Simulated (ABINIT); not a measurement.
# GeSe (P1) in ABINIT: single point with PBE

Aim: the single point of GeSe with PBE.

Everything below comes from runs of ABINIT 10.8.3 (patched build). Logs are shortened: lines on timing, memory, paths and dates and some standing lists are left out, and cuts for length are marked. The log counts tension as positive stress, the text compression.

## (1) The cell of the first run

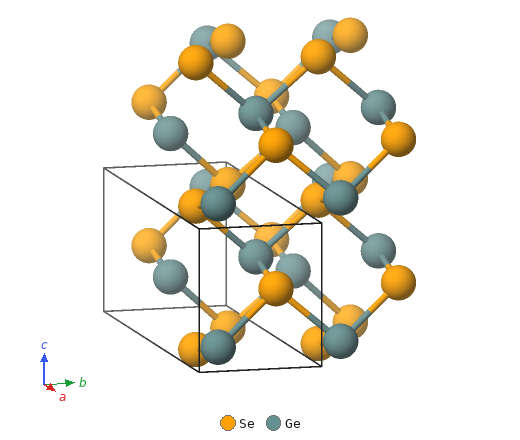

The structure, seen slightly off an axis (selenium orange, germanium teal).

## (2) Single point, PBE (atoms moved at random, drawn with an rms of 0.05 Å)

Input file run.abi:

```
# Pseudopotentials
pp_dirpath "./"
pseudos "Se.GGA_PBE-JTH.xml, Ge.GGA_PBE-JTH.xml"

# Structure
acell 20.3901448847 7.2187537961 8.2770004259
rprim
     1.0000000000     0.0000000000     0.0000000000
     0.0000000000     1.0000000000     0.0000000000
     0.0000000000     0.0000000000     1.0000000000
ntypat 2
znucl 34 32
natom 8
typat 1 1 1 1 2 2 2 2
xred
     0.1442870000     0.2573780000     0.5094460000
     0.6444000000     0.2496460000     0.9982460000
     0.3497010000     0.7407670000     0.0018940000
     0.8470840000     0.7461920000     0.4877110000
     0.8780050000     0.2500610000     0.1132480000
     0.3779380000     0.2509740000     0.3905470000
     0.6183890000     0.7604610000     0.6123370000
     0.1202450000     0.7512700000     0.8909190000
chkprim 0
chksymtnons 0
tolsym 1.0e-6

# Plane-wave basis
ecut 22.0
pawecutdg 44.0
pawxcdev 0

# k points
kptopt 1
ngkpt 3 7 6
nshiftk 1
shiftk 0.0 0.0 0.0

# Exchange and correlation
ixc 11

# Bands and occupations
nband 48
occopt 3
tsmear 0.00183747

# SCF cycle
nstep 100
tolvrs 1.0e-9

# Output
iomode 3
prtwf 0
prtden 0
prteig 0
prtebands 0
enunit 1
prtvol 2
```

Potentials or basis: JTH PAW PBE v2.0.

Command:

```bash
abinit run.abi > log 2>&1
```

run.abo:

```text
.Version 10.8.3 of ABINIT
 Symmetries : space group P1 (#  1); Bravais aP (primitive triclinic)
================================================================================
 Values of the parameters that define the memory need of the present run
     intxc =       0    ionmov =       0      iscf =      17    lmnmax =      18
     lnmax =       6     mgfft =      90  mpssoang =       3    mqgrid =    6089
     natom =       8  nloc_mem =       2    nspden =       1   nspinor =       1
    nsppol =       1      nsym =       1    n1xccc =       1    ntypat =       2
    occopt =       3   xclevel =       2
       mpw =        6043          nfft =      103680          nkpt =          64
 PAW method is used; the additional fine FFT grid is defined by:
   mgfftf=       125    nfftf =    281250
================================================================================
================================================================================

--------------------------------------------------------------------------------
------------- Echo of variables that govern the present computation ------------
--------------------------------------------------------------------------------
 -outvars: echo values of preprocessed input variables --------
            acell      2.0390144885E+01  7.2187537961E+00  8.2770004259E+00 Bohr
              amu      7.89600000E+01  7.26100000E+01
          chkprim           0
      chksymtnons           0
             ecut      2.20000000E+01 Hartree
           enunit           1
              ixc          11
         kptrlatt        3    0    0      0    7    0      0    0    6
          kptrlen      4.96620026E+01
            natom           8
            nband          48
            ngfft          90      32      36
          ngfftdg         125      45      50
             nkpt          64
            nstep         100
             nsym           1
           ntypat           2
           occopt           3
        pawecutdg      4.40000000E+01 Hartree
         pawxcdev           0
           prtden           0
        prtebands           0
           prteig           0
           prtvol           2
            prtwf           0
          spgroup           1
           tolsym      1.00000000E-06
           tolvrs      1.00000000E-09
           tsmear      1.83747000E-03 Hartree
            typat      1  1  1  1  2  2  2  2
           useylm           1
           xangst      1.5568567289E+00  9.8318395934E-01  2.2313734785E+00
                       6.9530759953E+00  9.5364771936E-01  4.3723174771E+00
                       3.7732737874E+00  2.8297299381E+00  8.2957199944E-03
                       9.1400363538E+00  2.8504534381E+00  2.1361741786E+00
                       9.4736739436E+00  9.5523301936E-01  4.9602623967E-01
                       4.0779510172E+00  9.5872067935E-01  1.7105958588E+00
                       6.6724173055E+00  2.9049610180E+00  2.6820360582E+00
                       1.2974435491E+00  2.8698513981E+00  3.9022252174E+00
            xcart      2.9420328350E+00  1.8579484145E+00  4.2166847590E+00
                       1.3139409364E+01  1.8021330102E+00  8.2624825672E+00
                       7.1304540563E+00  5.3474145933E+00  1.5676638807E-02
                       1.7272165490E+01  5.3865763326E+00  4.0367841547E+00
                       1.7902649159E+01  1.8051287930E+00  9.3735374423E-01
                       7.7062105774E+00  1.8117195152E+00  3.2325576853E+00
                       1.2609041305E+01  5.4895807305E+00  5.0683136098E+00
                       2.4518129717E+00  5.4232331644E+00  7.3741369424E+00
             xred      1.4428700000E-01  2.5737800000E-01  5.0944600000E-01
                       6.4440000000E-01  2.4964600000E-01  9.9824600000E-01
                       3.4970100000E-01  7.4076700000E-01  1.8940000000E-03
                       8.4708400000E-01  7.4619200000E-01  4.8771100000E-01
                       8.7800500000E-01  2.5006100000E-01  1.1324800000E-01
                       3.7793800000E-01  2.5097400000E-01  3.9054700000E-01
                       6.1838900000E-01  7.6046100000E-01  6.1233700000E-01
                       1.2024500000E-01  7.5127000000E-01  8.9091900000E-01
            znucl       34.00000   32.00000

================================================================================
[... 643 lines left out ...]
    7     -0.35291976983366    -0.15140922786950    -0.15007103895374
    8     -0.35217091080835     0.07968897521772     0.26369069987600
 frms,max,avg= 2.2355052E-01 4.4553334E-01  -1.803E-04  3.091E-05  5.701E-04 e/A
 length scales= 20.390144884700  7.218753796100  8.277000425900 bohr
              = 10.789999992674  3.819999997424  4.379999997049 angstroms
 Fermi (or HOMO) energy (eV) =   4.36980   Average Vxc (eV)=  -9.86415
 Eigenvalues (   eV  ) for nkpt=  64  k points:
 kpt#   1, nband= 48, wtk=  0.00794, kpt=  0.0000  0.0000  0.0000 (reduced coord)
 -20.57280  -20.57001  -20.54318  -20.54133  -20.53842  -20.53292  -20.52181  -20.51617
 -20.51384  -20.51234  -20.50883  -20.50769  -20.49933  -20.48639  -20.48430  -20.47785
 -20.47163  -20.46391  -20.45969  -20.45367  -10.67524  -10.28861   -9.22381   -8.59988
  -4.16923   -3.51205   -1.93646   -1.39536   -1.30831    0.10838    0.34525    0.43632
   0.53493    0.98792    1.86042    2.14656    2.57028    2.99456    3.21175    3.94045
   4.69019    6.48922    6.59311    6.71103    6.97783    7.33504    7.60704    8.34641
 kpt#   2, nband= 48, wtk=  0.01587, kpt=  0.3333  0.0000  0.0000 (reduced coord)
 -20.57277  -20.57003  -20.54301  -20.54143  -20.53845  -20.53286  -20.52182  -20.51610
 -20.51382  -20.51239  -20.50886  -20.50763  -20.49929  -20.48639  -20.48425  -20.47779
 -20.47152  -20.46383  -20.45967  -20.45366  -10.60165  -10.41537   -9.03969   -8.73460
  -4.05849   -3.75289   -1.67201   -1.43574   -1.11285   -0.43480    0.59347    0.61698
   0.77212    0.82935    1.94647    2.07872    2.18470    2.42673    3.43158    3.80865
   5.80339    6.25280    6.37007    6.72290    7.28476    7.55749    7.73074    8.03429
 kpt#   3, nband= 48, wtk=  0.01587, kpt=  0.0000  0.1429  0.0000 (reduced coord)
 -20.57205  -20.57012  -20.54286  -20.54079  -20.53844  -20.53352  -20.52126  -20.51613
 -20.51357  -20.51120  -20.51017  -20.50664  -20.49991  -20.48598  -20.48412  -20.47766
[... 416 lines left out ...]
   6.55713    6.67796    7.54301    7.61395    8.68453    8.82620    9.04622    9.22252
 kpt#  63, nband= 48, wtk=  0.01587, kpt=  0.3333  0.4286  0.5000 (reduced coord)
 -20.57664  -20.56498  -20.54561  -20.54071  -20.53647  -20.53320  -20.52198  -20.51842
 -20.51552  -20.50985  -20.50684  -20.50298  -20.50116  -20.48477  -20.48169  -20.47539
 -20.47487  -20.46735  -20.45735  -20.45097   -8.98218   -8.93795   -8.85560   -8.81467
  -4.24366   -4.15489   -3.94404   -3.84275   -1.17474   -1.13649   -0.77522   -0.73860
  -0.12057   -0.05455    0.39442    0.47391    2.15492    2.19049    2.67344    2.69037
   6.35354    6.46688    7.00033    7.07164    8.73515    8.79148    8.94817    9.04811
 kpt#  64, nband= 48, wtk=  0.01587, kpt= -0.3333  0.4286  0.5000 (reduced coord)
 -20.57663  -20.56497  -20.54560  -20.54071  -20.53648  -20.53320  -20.52199  -20.51841
 -20.51551  -20.50986  -20.50682  -20.50299  -20.50116  -20.48477  -20.48169  -20.47544
 -20.47482  -20.46736  -20.45735  -20.45097   -8.97979   -8.94232   -8.85049   -8.81785
  -4.23668   -4.15757   -3.93766   -3.85468   -1.18967   -1.14344   -0.77501   -0.71684
  -0.09288   -0.04671    0.37862    0.45942    2.15363    2.19098    2.65806    2.68810
   6.43518    6.50179    6.96909    7.00154    8.72939    8.82720    8.94501    9.02027
 Total charge density [el/Bohr^3]
)     Maximum=    1.6499E+00  at reduced coord.    0.8800    0.2444    0.1200
)Next maximum=    1.6499E+00  at reduced coord.    0.1200    0.7556    0.9000
)     Minimum=   -1.4425E-02  at reduced coord.    0.6480    0.2444    0.0000
)Next minimum=   -1.4192E-02  at reduced coord.    0.8480    0.7556    0.4800
   Integrated=    8.0000E+01

--- !EnergyTerms
iteration_state     : {dtset: 1, }
comment             : Components of total free energy in Hartree
kinetic             :  3.94401956829508E+01
hartree             :  9.51495662714736E+01
xc                  : -3.44640915953758E+01
Ewald energy        : -2.30496138501795E+02
psp_core            :  1.35159106590856E+01
local_psp           : -3.08701348896790E+02
PAW spherical_terms :  4.86301966116687E+00
internal            : -4.20692886719284E+02
'-kT*entropy'       : -1.11899005317363E-06
total_energy        : -4.20692887838274E+02
total_energy_eV     : -1.14476366619044E+04
...

--- !EnergyTermsDC
iteration_state     : {dtset: 1, }
comment             : '"Double-counting" decomposition of free energy'
band_energy         : -3.27930971908423E+01
Ewald energy        : -2.30496138501795E+02
psp_core            :  1.35159106590856E+01
xc_dc               : -1.03692663718228E+02
PAW spherical_terms : -6.72268961995831E+01
internal            : -4.20692884951363E+02
'-kT*entropy'       : -1.11899005317363E-06
total_energy_dc     : -4.20692886070353E+02
total_energy_dc_eV  : -1.14476366137969E+04
...

--- !EnergyTermsWithPAWCore
iteration_state     : {dtset: 1, }
comment             : 'Components of total free energy, including PAW core contributions'
Total energy        : -1.81164205116882E+04
Total energy DC     : -1.81164205099202E+04
Total energy (eV)   : -4.92972915938159E+05
Total energy DC (eV): -4.92972915890051E+05
...

 Cartesian components of stress tensor (hartree/bohr^3)
  sigma(1 1)= -1.17865234E-04  sigma(3 2)= -7.10309499E-06
  sigma(2 2)= -1.19784969E-04  sigma(3 1)= -1.47532951E-06
  sigma(3 3)= -1.14942443E-04  sigma(2 1)= -4.79396615E-06

-Cartesian components of stress tensor (GPa)         [Pressure=  3.4579E+00 GPa]
- sigma(1 1)= -3.46771490E+00  sigma(3 2)= -2.08980270E-01
- sigma(2 2)= -3.52419546E+00  sigma(3 1)= -4.34056927E-02
- sigma(3 3)= -3.38172343E+00  sigma(2 1)= -1.41043354E-01

== END DATASET(S) ==============================================================
================================================================================

 -outvars: echo values of variables after computation  --------
            acell      2.0390144885E+01  7.2187537961E+00  8.2770004259E+00 Bohr
           etotal     -4.2069288607E+02
            fcart     -1.9146675336E-03 -3.4212755977E-03 -6.1261442972E-03
                      -1.8655234352E-03  2.2907852512E-03  1.5069486257E-03
                       6.0489953481E-03  4.1821832141E-03 -9.7791869098E-04
                       6.6413215024E-03  1.7813058548E-03  8.6642439874E-03
                       2.7613024793E-03 -1.1175427112E-03 -7.1142648076E-03
                       2.0404022745E-03 -2.3207191575E-03  1.8375845672E-03
                      -6.8631968125E-03 -2.9444406886E-03 -2.9184170574E-03
                      -6.8486338231E-03  1.5497038348E-03  5.1279676730E-03
           strten     -1.1786523364E-04 -1.1978496894E-04 -1.1494244314E-04
                      -7.1030949902E-06 -1.4753295073E-06 -4.7939661498E-06
           xangst      1.5568567289E+00  9.8318395934E-01  2.2313734785E+00
                       6.9530759953E+00  9.5364771936E-01  4.3723174771E+00
                       3.7732737874E+00  2.8297299381E+00  8.2957199944E-03
                       9.1400363538E+00  2.8504534381E+00  2.1361741786E+00
                       9.4736739436E+00  9.5523301936E-01  4.9602623967E-01
                       4.0779510172E+00  9.5872067935E-01  1.7105958588E+00
                       6.6724173055E+00  2.9049610180E+00  2.6820360582E+00
                       1.2974435491E+00  2.8698513981E+00  3.9022252174E+00
             xred      1.4428700000E-01  2.5737800000E-01  5.0944600000E-01
                       6.4440000000E-01  2.4964600000E-01  9.9824600000E-01
                       3.4970100000E-01  7.4076700000E-01  1.8940000000E-03
                       8.4708400000E-01  7.4619200000E-01  4.8771100000E-01
                       8.7800500000E-01  2.5006100000E-01  1.1324800000E-01
                       3.7793800000E-01  2.5097400000E-01  3.9054700000E-01
                       6.1838900000E-01  7.6046100000E-01  6.1233700000E-01
                       1.2024500000E-01  7.5127000000E-01  8.9091900000E-01
 Calculation completed.
```

Run time: 15 min. Hardware: 1 thread of Intel Xeon 6975P-C (Granite Rapids), shared host; peak memory 0.58 GiB.

Results:

```
Free energy                                           : -11447.6366 eV
Pressure                                              : 3.5 GPa
Largest force                                         : 0.569 eV/Å
Band gap on the k mesh                                : 0.67 eV, indirect (least direct gap 0.75 eV)
Valence electrons inside the program's atomic spheres : Se 3.95, 3.94, 3.96; Ge 12.15, 12.13
```

Forces in eV/Å, atoms in the order of the input:
```
Se  -0.098 -0.176 -0.315
Se  -0.096  0.118  0.077
Se   0.311  0.215 -0.050
Se   0.342  0.092  0.446
Ge   0.142 -0.057 -0.366
Ge   0.105 -0.119  0.094
Ge  -0.353 -0.151 -0.150
Ge  -0.352  0.080  0.264
```

Caveat: an odd mesh through Γ misses points on the zone boundary, where band edges often lie.
